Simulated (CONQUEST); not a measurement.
BeSe: single-point calculation at one volume of an equation of state

- system: BeSe (4 atoms in the cell)
- method: Kohn-Sham DFT of a periodic cell, PBEsol, PseudoDojo NC PBEsol, no spin polarisation (CONQUEST 1.3)

The structure derives from an entry of the Crystallography Open Database. It belongs to a series of runs on one base structure; here: volume scaled by 0.98.

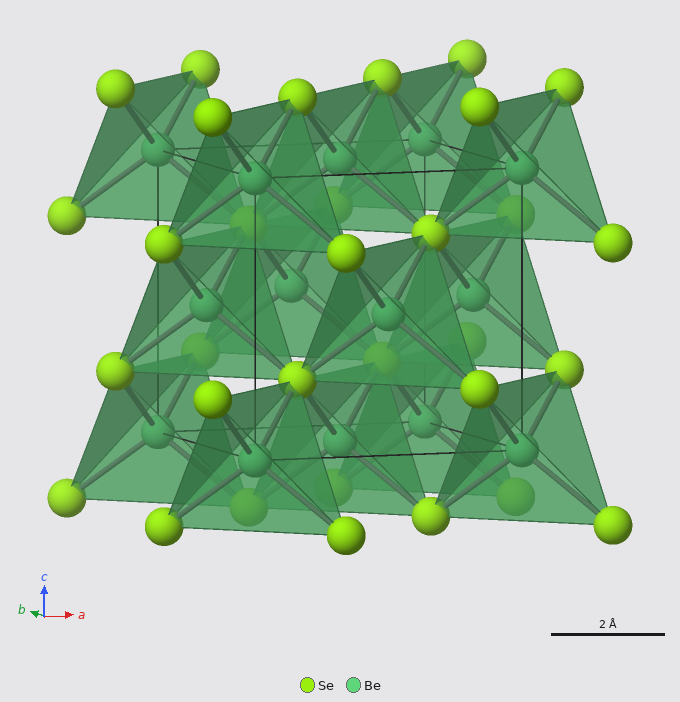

Figure 1. The structure (polyhedral view of the cell 2 times as large as that of the calculation, set on its symmetry axes, seen slightly off an axis; polyhedra are completed across the faces of the cell). An atom can appear more than once, as a periodic image.

**The input**
```
IO.Title BeSe
IO.Coordinates coords.dat
IO.FractionalAtomicCoords T
IO.Iprint 2
IO.Iprint_init 1
General.NumberOfSpecies 2
General.PseudopotentialType hamann
AtomMove.TypeOfRun static
AtomMove.FullStress T
Grid.PointsAlongX 36
Grid.PointsAlongY 36
Grid.PointsAlongZ 48
DM.SolutionMethod diagon
Diag.MPMesh T
Diag.GammaCentred T
Diag.MPMeshX 8
Diag.MPMeshY 8
Diag.MPMeshZ 5
Diag.kT 0.00183747
minE.SCTolerance 1e-6
SC.MaxIters 100
IO.AtomChargeOutput T
%block ChemicalSpeciesLabel
1 78.960 Se
2 9.010 Be
%endblock
```

Machine: 1 thread of Intel Xeon (Granite Rapids), 32 GiB of memory available, shared host.

Launched with:
```bash
OMP_NUM_THREADS=1 Conquest
```

**Log**
```
Simulation cell dimensions:     6.7293 a0 x     6.7293 a0 x     9.5166 a0

      Atomic coordinates (a0)
         Atom         X         Y         Z  Species
            1    0.0000    3.3646    2.3792        1
            2    3.3646    0.0000    7.1375        1
            3    0.0000    0.0000    0.0000        2
            4    3.3646    3.3646    4.7583        2

         Monkhorst-Pack mesh:   8 x   8 x   5 gamma-centred
        This calculation includes non-local pseudopotentials,
         with a maximum core radius of      8.12093677

    Job title: BeSe
    Job to be run: static calculation

    Ground state search:
      Support functions represented with PAO basis
      1:1 PAO to SF mapping
      Non-spin-polarised electrons
      Solving for the K matrix using diagonalisation
      Using Fermi-Dirac smearing

    Integration grid size:     36 x   36 x   48

    Integration grid spacing:  0.187 a0 x 0.187 a0 x 0.198 a0

    Number of species:  2
    --------------------------------------------------------
    |   #  mass (au)  Charge (e)  SF Rad (a0)  NSF  Label  |
    --------------------------------------------------------
    |   1     78.960      16.000        6.741   18  Se     |
    |   2      9.010       4.000        8.327    6  Be     |
    --------------------------------------------------------
          SCF tolerance:                 0.00000100
          SCF iterations:               100

    LibXC version:  6. 2. 2
    Using the GGA functional Perdew, Burke & Ernzerhof SOL
    Using the GGA functional Perdew, Burke & Ernzerhof SOL

           radial cut-off to be used is taken to be max PAO cut-off radius for this species:    6.366323

           greatest ang. mom. for making density from PAOs:  2

           radial cut-off to be used is taken to be max PAO cut-off radius for this species:    8.120937

           greatest ang. mom. for making density from PAOs:  1
    Minimum blocs/proc is      972. Maximum blocs/proc is      972
    set_atom_dens: In set_atomic_density, electrons :      40.000000000000
 matrix_size & matrix_size_padH =           48          48

    Screened ion int: energy:    -195.772927620578 Ha

    new_SC_potl: Starting.  Tolerance:  0.10000E-05

    PulayMixSC: Starting Pulay mixing, A_up =  0.500 A_dn =  0.500
    PulayMixSC: Spin non-polarised calculation.
          Harris-Foulkes Energy            :      -270.055420680827467 Ha
          GroundState Energy (E-(1/2)TS)   :      -270.055420694767804 Ha
          Free Energy (E-TS)               :      -270.055420708708141 Ha
          DFT Total Energy                 :      -270.048906316355897 Ha
          Total number of electrons        :        39.999999999999716
    PulayMixSC: Pulay iteration     1 residual:              0.18441E-02
          Harris-Foulkes Energy            :      -270.050864520128755 Ha
          GroundState Energy (E-(1/2)TS)   :      -270.050864534128777 Ha
          Free Energy (E-TS)               :      -270.050864548128800 Ha
          DFT Total Energy                 :      -270.049824122935149 Ha
          Total number of electrons        :        40.000008882047339
    PulayMixSC: Pulay iteration     2 residual:              0.86249E-03
          Harris-Foulkes Energy            :      -270.049951565140248 Ha
          (TS=0 as O(N) or entropic contribution is negligible)
          DFT Total Energy                 :      -270.049944818326708 Ha
          Total number of electrons        :        40.000017199261173
    PulayMixSC: Pulay iteration     3 residual:              0.58544E-04
          Harris-Foulkes Energy            :      -270.049947098276220 Ha
          (TS=0 as O(N) or entropic contribution is negligible)
          DFT Total Energy                 :      -270.049946282717769 Ha
          Total number of electrons        :        40.000018597692204
    PulayMixSC: Pulay iteration     4 residual:              0.18929E-04
          Harris-Foulkes Energy            :      -270.049946010832343 Ha
          GroundState Energy (E-(1/2)TS)   :      -270.049946029383364 Ha
          Free Energy (E-TS)               :      -270.049946047934384 Ha
          DFT Total Energy                 :      -270.049946005039374 Ha
          Total number of electrons        :        40.000019331149758
    PulayMixSC: Pulay iteration     5 residual:              0.19891E-05
          Harris-Foulkes Energy            :      -270.049946005890206 Ha
          GroundState Energy (E-(1/2)TS)   :      -270.049946024457881 Ha
          Free Energy (E-TS)               :      -270.049946043025557 Ha
          DFT Total Energy                 :      -270.049946005841775 Ha
          Total number of electrons        :        40.000017609663850
    PulayMixSC: Pulay iteration     6 residual:              0.97337E-07
    PulayMixSC: Reached SCF tolerance of  0.97337E-07 after      6 iterations
      | Number of electrons      =        40.000018
      |* band energy as 2Tr[K.H] =       -61.604825762828888 Ha
      |  screened ion-ion energy =      -195.772927620577860 Ha
      |  Ha correction           =        -0.037872657289436 Ha
      |  XC correction           =       -12.634319196338332 Ha
      | GS Energy as E-(1/2)TS   =      -270.049946024457881 Ha
      | Free Energy as E-TS      =      -270.049946043025557 Ha
      |* Harris-Foulkes energy   =      -270.049946005890206 Ha
      |* DFT total energy        =      -270.049946005841775 Ha
      |  estimated accuracy      =        -0.000000000048431 Ha

    force: Forces on atoms (Ha/a0)
    force:  Atom   X              Y              Z
    force:     1   0.0000000000  -0.0000000000   0.0000000000
    force:     2   0.0000000000   0.0000000000   0.0000000000
    force:     3  -0.0000000000  -0.0000000000  -0.0000000000
    force:     4  -0.0000000000  -0.0000000000  -0.0000000000

    force: Maximum force :        0.00000000(Ha/a0) on atom         1 in z direction
    force: Force Residual:        0.00000000 Ha/a0
    force: Total stress:         -6.00226296     0.00000000     0.00000000 GPa
                             0.00000000    -6.00226296    -0.00000000
                             0.00000000     0.00000000    -6.55297390
    force: Average pressure:      6.18583327 GPa

    force: Finished force
    get_E_and_F: Change in energy during last step of electronic optimisation:  0.49421E-08

    BIBLIOGRAPHY: Please consider citing the following references in the conquest.bib file

    CONQUEST:         Bowler2002pt, Miyazaki2004, Nakata2020
    Basis:            Bowler2019
    DM:               Bowler:2006xr
    Pseudopotentials: Hamann2013, Bowler2019
    XC references from LibXC:
```

**File coords.dat**
```
    6.7292581187     0.0000000000     0.0000000000
    0.0000000000     6.7292581187     0.0000000000
    0.0000000000     0.0000000000     9.5166080952
4
  0.0000000000   0.5000000000   0.2500000000 1 T T T
  0.5000000000   0.0000000000   0.7500000000 1 T T T
  0.0000000000   0.0000000000   0.0000000000 2 T T T
  0.5000000000   0.5000000000   0.5000000000 2 T T T
```

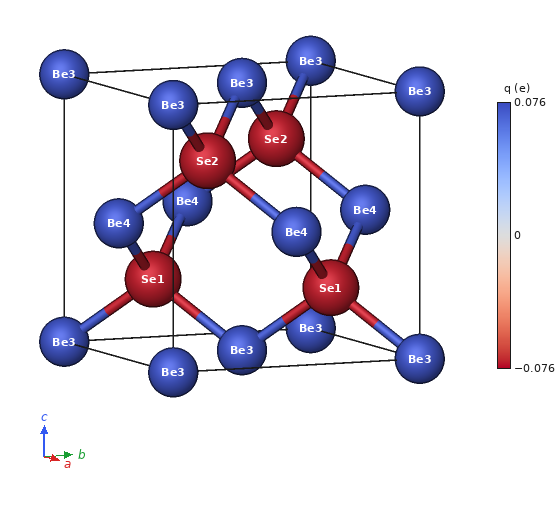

Figure 2. Mulliken charges, as the colour of each atom (ball-and-stick view of the cell 2 times as large as that of the calculation, set on its symmetry axes, seen slightly off an axis; atoms are numbered from 1 in the order of the input; Mulliken charges depend strongly on the basis). By element: Se −0.07 and Be +0.07 e.

**Results in brief**

| quantity | value |
| --- | --- |
| outcome | converged |
| space group (tolerance 0.01 Å) | F-43m (216) |
| electrons treated | 40 |
| free energy | −7348.4334 eV |
| Fermi energy | −5.771 eV |
| gap on the k-point mesh | 2.48 eV |
| pressure | 6.19 GPa |
| largest force (length of the vector) | under 0.001 eV/Å |
| wall time | 32 s |
| peak memory | 0.46 GiB |

**Notes**

The cell is under a pressure of 6.2 GPa at this level, so it is not at its volume of zero pressure.
